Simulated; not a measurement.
BaCr2As2

The calculation's input:

```
crystal:
  lattice:
    - [-2.0543252668, 2.0543252668, 6.5056417205]
    - [2.0543252668, -2.0543252668, 6.5056417205]
    - [2.0543252668, 2.0543252668, -6.5056417205]
  atoms:
    - { symbol: Ba, position: [0.0, 0.0, 0.0] }
    - { symbol: Cr, position: [0.75, 0.25, 0.5], spin: 2.38 }
    - { symbol: Cr, position: [0.25, 0.75, 0.5], spin: 2.38 }
    - { symbol: As, position: [0.3527347093, 0.3527347093, 0.0] }
    - { symbol: As, position: [0.6472652907, 0.6472652907, 0.0] }
basis:
  ecutwfc: 420
kpoints:
  mp_grid: { grid: [12, 12, 12] }
  band_path:
    path:
      - [0.0, 0.0, 0.0]
      - [0.0, 0.0, 0.5]
      - [0.25, 0.25, 0.25]
      - [0.0, 0.5, 0.0]
      - [0.5, 0.5, -0.5]
      - [0.2749286144, 0.7250713856, -0.2749286144]
      - [-0.2749286144, 0.2749286144, 0.2749286144]
      - [-0.0498572288, 0.0498572288, 0.5]
      - [0.5, 0.5, -0.0498572288]
    npoints: 1
hamiltonian:
  xc: pbe
scf:
  occupations: { method: gaussian, width: 0.1 }
  n_extra_bands: 5
output:
  forces: true
  stress: true
  eigenvalues: true
  populations: true
  write_density: true
  write_potential: true
  elf: true
  volumetric_format: npy
magnetization:
  spin_polarized: true
```

Command:

```sh
dft run input.yaml --threads 2 --pin off --max-ram 5120MiB --backend cpu --events-out ev --progress --plain --runs-dir out
```

Below, planes, directions and counts refer to the conventional cell (a = 4.11 Å, b = 4.11 Å, c = 13.01 Å, α = 90.00°, β = 90.00°, γ = 90.00°).

Space group I4/mmm; a cell that goes back to a database of computed crystals (as listed there, or changed since), not necessarily the ambient phase; spin-polarised.

These are results of DFT PBE, scalar-relativistic, plane waves, PAW, not measurements.

Core electrons are frozen (PAW), and the valence fields are smoothed inside the atomic spheres.

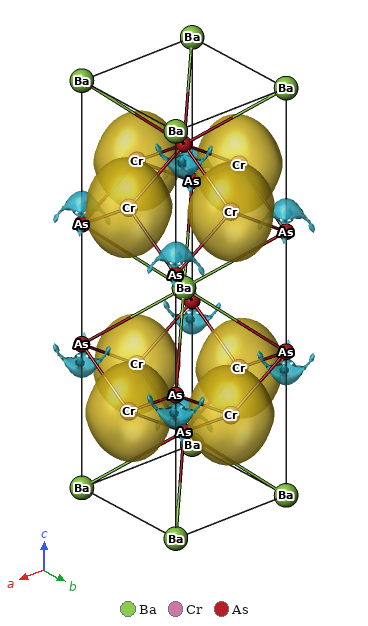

Figure 1. Isosurfaces of the spin density (up minus down) at +0.03 (yellow) and −0.03 e/Å³ (cyan), seen at an oblique angle. Sticks mark near contacts.

> Which atoms carry the moments, and with what signs?

The largest spin moments sit on Cr: +2.2 μB (×4) in one cell of 10 atoms, with smaller moments on As (up to −0.08 μB): parallel moments (a ferromagnetic arrangement) in this solution. The cell of the calculation (5 atoms) carries 4.7 μB of net spin moment.

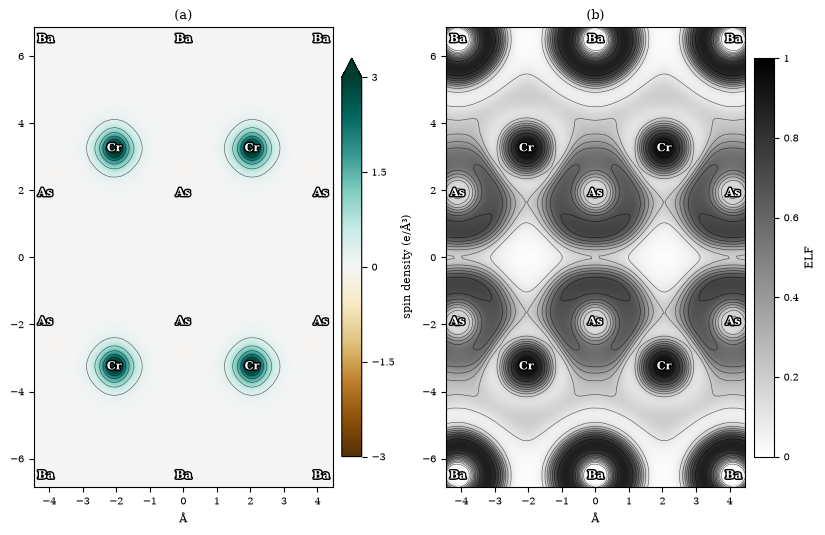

Figure 2. (a) spin density (up minus down); (b) electron localisation function on the (010) plane of the conventional cell.

> What do the fields say about this system?

- The section cuts through Ba, Cr and As sites.
- Cr–As (2.45 Å): the ELF is about 0.45 at the midpoint.
- The features right at Ba and Cr lie inside the PAW spheres, where the map follows smoothed inner orbitals and isn't to be read closely.

> Does the calculation make it a metal, or give it a gap?

It is metallic or semimetallic at this level of theory: no gap opens.

Run time: the run behind this (5 atoms in its input) took 74 s of wall time on 2 threads of Intel Xeon Platinum 8488C (Sapphire Rapids), with a peak memory of 1.2 GiB. The host was shared with other jobs. The program was a development build.
